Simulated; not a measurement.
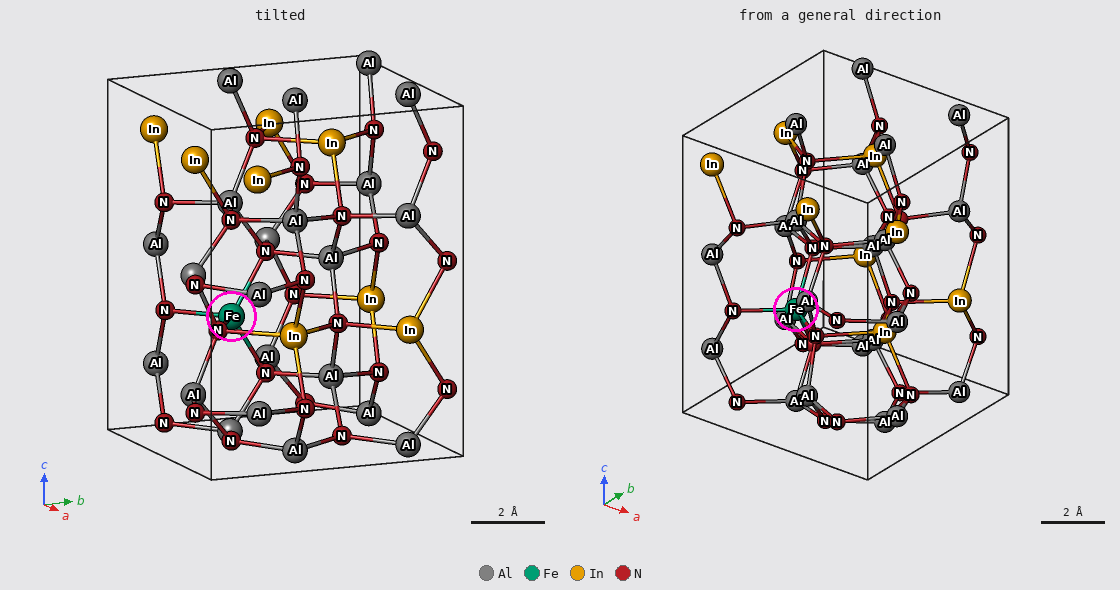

Drawn in the ball-and-stick manner and seen slightly off an axis and from a general direction. One supercell is outlined, and atoms on its boundary appear in each equivalent place. The host is Al2InN3, in a cell of 48 sites, and the cell is neutral. A ring marks the defect's site.

### What defect is present?

Iron on an indium site (a substitutional impurity). It is bonded to four N in a tetrahedral arrangement at about 2.0 Å.

Results below were computed with an electronic-structure code, DFT PBE, scalar-relativistic, plane waves, PAW; the settings were plane waves up to 420 eV, 2×2×2 k-mesh, Gaussian smearing of 0.01 eV, collinear spins.

### Is the defect spin-polarised?

Yes, 5.0 μB in the cell.

The atoms were relaxed in the host's cell with the program, DFT PBE, scalar-relativistic, plane waves, PAW.

Time and hardware: the PBE relaxation behind this (48 atoms in its input) took 43 s on 4 threads of Intel Xeon Platinum 8488C (Sapphire Rapids), with a peak memory of 2.4 GiB. The machine was shared, and the program was a development build.
